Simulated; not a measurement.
# What a change does: single-point calculation on SiO2

System: SiO2 (12 atoms in the cell).
Method of run 1: DFT, PBE, plane waves, PAW, no spin polarisation.

The structure derives from a Materials Project entry. Text and figures count atoms from 1; the logs count them from 0 in places.

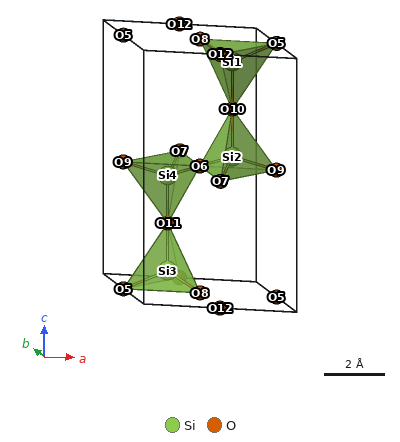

**Figure 1.** The input geometry (polyhedral view of the cell of the calculation, seen slightly off an axis; polyhedra are completed across the faces of the cell; atoms are numbered from 1 in the order of the input). An atom can appear more than once, as a periodic image.

## Input, run 1
```yaml
crystal:
  lattice:
    - [5.3149107146, 0.0, 0.0]
    - [-2.6574553573, 4.6028476977, 0.0]
    - [0.0, 0.0, 8.6725156831]
  atoms:
    - { symbol: Si, position: [0.6666666667, 0.3333333333, 0.9375871638] }
    - { symbol: Si, position: [0.6666666667, 0.3333333333, 0.5624128362] }
    - { symbol: Si, position: [0.3333333333, 0.6666666667, 0.0624128362] }
    - { symbol: Si, position: [0.3333333333, 0.6666666667, 0.4375871638] }
    - { symbol: O, position: [0.0, 0.4980569716, 0.0] }
    - { symbol: O, position: [0.4980569716, 0.4980569716, 0.5] }
    - { symbol: O, position: [0.5019430284, 0.0, 0.5] }
    - { symbol: O, position: [0.5019430284, 0.5019430284, 0.0] }
    - { symbol: O, position: [0.0, 0.5019430284, 0.5] }
    - { symbol: O, position: [0.6666666667, 0.3333333333, 0.75] }
    - { symbol: O, position: [0.3333333333, 0.6666666667, 0.25] }
    - { symbol: O, position: [0.4980569716, 0.0, 0.0] }
basis:
  ecutwfc: 420
kpoints:
  mp_grid: { grid: [6, 6, 4], shift: [0.5, 0.5, 0.5] }
hamiltonian:
  xc: pbe
scf:
  occupations: { method: gaussian, width: 0.02 }
  algorithm: direct_min
output:
  forces: true
  eigenvalues: true
  stress: true
```

Command:
```bash
dft run input.yaml --threads 2 --pin off --max-ram 5120MiB --backend cpu --events-out ev --progress --plain --runs-dir out
```

Hardware: 2 threads of Arm Neoverse V2, 24 GiB of memory available, shared host.

## Output, shortened to warnings, some set-up lines, iterations and results (run 1)
```
Warning: crystal.symmetry: narrowed to the stabiliser of the k-point mesh — unitary ops 12 → 4; excluded 8 operations that carry a point of the 6×6×4 mesh (shift [0.5, 0.5, 0.5]) off the mesh (the run samples exactly the mesh kpoints.mp_grid names, as under crystal.symmetry.detect: false, and its converged state has the mesh's symmetry, not the crystal's; ε∞, the Born charges and the force …
Basis set: ecut = 420 eV, 4127 PW (Γ), exchange–correlation on 72×72×120 points (8 copies of the dense FFT grid, shifted against one another)
Symmetry: 4 space group operations
k-points: 24 of 144 (time reversal used)
Initial density: superposition of atomic densities (neutral atoms: chi_scale 0, normalization atom), corrected by the library's trained network
[...]
SCF iter   1: F=—  HF=-7096.191410 eV  |F-HF|=—  |Δ(HF+E_count)|=         —  Δρ=1.39e-3  dr2=3.01e-3  ethr=1.77e-3  ⟨swp⟩=11.5  Hψ=6118  notcnv=0
SCF iter   2: F=—  HF=-7096.193000 eV  |F-HF|=—  |Δ(HF+E_count)|=   1.59e-3  Δρ=8.92e-4  dr2=1.12e-3  ethr=4.71e-6  ⟨swp⟩=5.6  Hψ=3632  notcnv=0  defer=4
SCF iter   3: F=—  HF=-7096.192677 eV  |F-HF|=—  |Δ(HF+E_count)|=   3.22e-4  Δρ=3.02e-4  dr2=1.21e-4  ethr=1.75e-6  ⟨swp⟩=3.0  Hψ=2409  notcnv=0
SCF iter   4: F=—  HF=-7096.192638 eV  |F-HF|=—  |Δ(HF+E_count)|=   3.92e-5  Δρ=3.11e-5  dr2=1.52e-6  ethr=1.98e-9  ⟨swp⟩=4.0  Hψ=4294  notcnv=0
SCF iter   5: F=—  HF=-7096.192638 eV  |F-HF|=—  |Δ(HF+E_count)|=   3.94e-7  Δρ=9.74e-6  dr2=1.36e-7  ethr=1.98e-9  ⟨swp⟩=3.0  Hψ=2278  notcnv=0
SCF iter   6: F=-7096.192638 eV  HF=-7096.192638 eV  |F-HF|=1.11e-9  |Δ(HF+E_count)|=   4.26e-8  Δρ=9.98e-7  dr2=1.26e-9  ethr=2.12e-10  ⟨swp⟩=2.4  Hψ=1833  notcnv=0
SCF 1 converged in 6 iterations: F = -7096.192638 eV  dr2 = 1.26e-9
  Residual-converged pass: ⟨swp⟩=3.0  Hψ=2411  notcnv=0  max |occ|·‖R‖ = 6.0e-6 eV (tolerance 6.7e-6 eV)  dr2=1.36e-9  dr2_onsite=1.20e-10  max |Δocc| = 0.0e0
SCF converged after 6 iterations
Stability not checked: this state was not tested for a lower state beside it, because a direct minimisation reached the state, and no test of it is asked (direct_minimisation; see scf.lower_state_search)
Free energy (F): -7096.192638 eV
Harris-Foulkes:  -7096.192638 eV  (|F-HF|=1.11e-9)
Internal energy: -7096.192638 eV  (E = F + TS)
E sigma→0 (E₀):  -7096.192638 eV
Fermi energy:    2.592394 eV
--- Per-component energies (eV) ---
  E_band       = -450.072363
  E_kinetic    = 1601.896738
  E_local      = -5294.911468  (includes V_loc(G=0)·N_el)
  E_nonlocal   = 477.502977
  E_hartree    = 2007.512823
  E_xc         = -813.074576
  E_vxc        = -943.280032  (∫ρ·V_xc dr)
  E_paw        = -3324.890477  (= ΣΔE_a)
  E_vpaw       = -306.324545  (= ΣTr[D̂ρ^β])
  E_aug_tail   = 0.020771  (compensation charges beyond the density's cutoff)
  E_ewald      = -1750.249427
  E_smearing   = -0.000000  (= −TS)
  E_closure    = 0.000000  (closes the sum)
  Σ components = -7096.192638   (vs F -7096.192638, Δ=0.00e0)
--- Forces (eV/Å), atoms counted from 1 ---
  atom   1  Si     0.00000728    -0.00000456    -0.00262653
  atom   2  Si     0.00000759    -0.00000402     0.00262653
  atom   3  Si    -0.00000759     0.00000402     0.00262653
  atom   4  Si    -0.00000728     0.00000456    -0.00262653
  atom   5  O     -0.00025285     0.00044015     0.00000026
  atom   6  O      0.00025328     0.00043870     0.00000000
  atom   7  O     -0.00050761    -0.00000111    -0.00000026
  atom   8  O     -0.00025328    -0.00043870     0.00000000
  atom   9  O      0.00025285    -0.00044015     0.00000026
  atom  10  O     -0.00000350     0.00000202     0.00000000
  atom  11  O      0.00000350    -0.00000202     0.00000000
  atom  12  O      0.00050761     0.00000111    -0.00000026
  max |Σ_I F_I| component: 3.79e-19 eV/Å
--- Stress (GPa, compression-positive) ---
       -3.028863      -0.000181       0.000000
       -0.000181      -3.029071       0.000000
        0.000000      -0.000000      -2.981988
  P = ⅓ Tr σ = -3.0133 GPa (-30.133 kbar)
```

For run 2 the input was changed thus:
```diff
-  mp_grid: { grid: [6, 6, 4], shift: [0.5, 0.5, 0.5] }
+  mp_grid: { grid: [6, 6, 4] }
+  band_path: { path: [VBM, CBM], npoints: 2 }
-  algorithm: direct_min
+checkpoint:
+  read: start.run
+  write: ck
+  compress: false
+  write_wavefunctions: false
+  write_every: 100000
```

Predict how the results change.

The free energy of run 2 is 0.02 meV per atom lower, which comes mainly from the change of mesh; a solver setting shouldn't move a converged energy. The gap on the mesh goes from 5.44 to 5.27 eV. The irreducible k-points go from 24 to 21.

## Output, shortened to warnings, some set-up lines, iterations and results (run 2)
```
Basis set: ecut = 420 eV, 4127 PW (Γ), exchange–correlation on 72×72×120 points (8 copies of the dense FFT grid, shifted against one another)
Symmetry: 12 space group operations
k-points: 21 of 144 (time reversal used)
Initial density: read from a saved state, or passed on in memory by an earlier SCF of this step, an earlier step, the calling program or the single point that the run made first
[...]
SCF iter   1: F=—  HF=-7096.192742 eV  |F-HF|=—  |Δ(HF+E_count)|=         —  Δρ=1.65e-6  dr2=3.89e-9  ethr=3.46e-7  ⟨swp⟩=4.1  Hψ=7388  notcnv=0
SCF iter   2: F=—  HF=-7096.192838 eV  |F-HF|=—  |Δ(HF+E_count)|=   9.58e-5  Δρ=1.68e-6  dr2=4.16e-9  ethr=6.07e-12  ⟨swp⟩=10.0  Hψ=4625  notcnv=0
SCF iter   3: F=-7096.192838 eV  HF=-7096.192838 eV  |F-HF|=8.11e-10  |Δ(HF+E_count)|=   1.02e-9  Δρ=7.88e-7  dr2=9.44e-10  ethr=6.07e-12  ⟨swp⟩=1.0  Hψ=2440  notcnv=0
SCF 1 converged in 3 iterations: F = -7096.192838 eV  dr2 = 9.44e-10
NSCF: frozen V_eff on 28 k-points
NSCF: frozen V_eff on 28 k-points
NSCF: frozen V_eff on 28 k-points
NSCF: frozen V_eff on 28 k-points
NSCF: frozen V_eff on 9 k-points
NSCF: frozen V_eff on 8 k-points
NSCF: frozen V_eff on 3 k-points
NSCF: frozen V_eff on 3 k-points
NSCF: frozen V_eff on 4 k-points
NSCF: frozen V_eff on 3 k-points
SCF converged after 3 iterations
Free energy (F): -7096.192838 eV
Harris-Foulkes:  -7096.192838 eV  (|F-HF|=8.11e-10)
Internal energy: -7096.192838 eV  (E = F + TS)
E sigma→0 (E₀):  -7096.192838 eV
Fermi energy:    2.538958 eV
--- Per-component energies (eV) ---
  E_band       = -450.072187
  E_kinetic    = 1601.892182
  E_local      = -5294.910916  (includes V_loc(G=0)·N_el)
  E_nonlocal   = 477.506869
  E_hartree    = 2007.512650
  E_xc         = -813.073433
  E_vxc        = -943.278559  (∫ρ·V_xc dr)
  E_paw        = -3324.891535  (= ΣΔE_a)
  E_vpaw       = -306.325588  (= ΣTr[D̂ρ^β])
  E_aug_tail   = 0.020771  (compensation charges beyond the density's cutoff)
  E_ewald      = -1750.249427
  E_smearing   = -0.000000  (= −TS)
  E_closure    = -0.000000  (closes the sum)
  Σ components = -7096.192838   (vs F -7096.192838, Δ=0.00e0)
--- Forces (eV/Å), atoms counted from 1 ---
  atom   1  Si     0.00000000     0.00000000    -0.00261829
  atom   2  Si     0.00000000     0.00000000     0.00261829
  atom   3  Si     0.00000000    -0.00000000     0.00261829
  atom   4  Si    -0.00000000    -0.00000000    -0.00261829
  atom   5  O     -0.00025391     0.00043979     0.00000000
  atom   6  O      0.00025391     0.00043979     0.00000000
  atom   7  O     -0.00050783     0.00000000     0.00000000
  atom   8  O     -0.00025391    -0.00043979     0.00000000
  atom   9  O      0.00025391    -0.00043979     0.00000000
  atom  10  O      0.00000000     0.00000000     0.00000000
  atom  11  O      0.00000000    -0.00000000     0.00000000
  atom  12  O      0.00050783    -0.00000000    -0.00000000
  max |Σ_I F_I| component: 1.63e-18 eV/Å
--- Stress (GPa, compression-positive) ---
       -3.028845       0.000000      -0.000000
        0.000000      -3.028845       0.000000
        0.000000       0.000000      -2.980984
  P = ⅓ Tr σ = -3.0129 GPa (-30.129 kbar)
```

## The two runs side by side

```csv
quantity,run 1,run 2
outcome,converged,converged
free energy per atom (eV),−591.3494,−591.3494
gap on the mesh (eV),5.44,5.27
pressure (GPa),−3.01,−3.01
largest force (eV/Å),0.003,0.003
irreducible k-points,24,21
plane waves at Γ,4127,4127
wall time (shared host),26 s,30 s
```

For run 1: Warnings: the k-point mesh lowers the symmetry that the run can use.
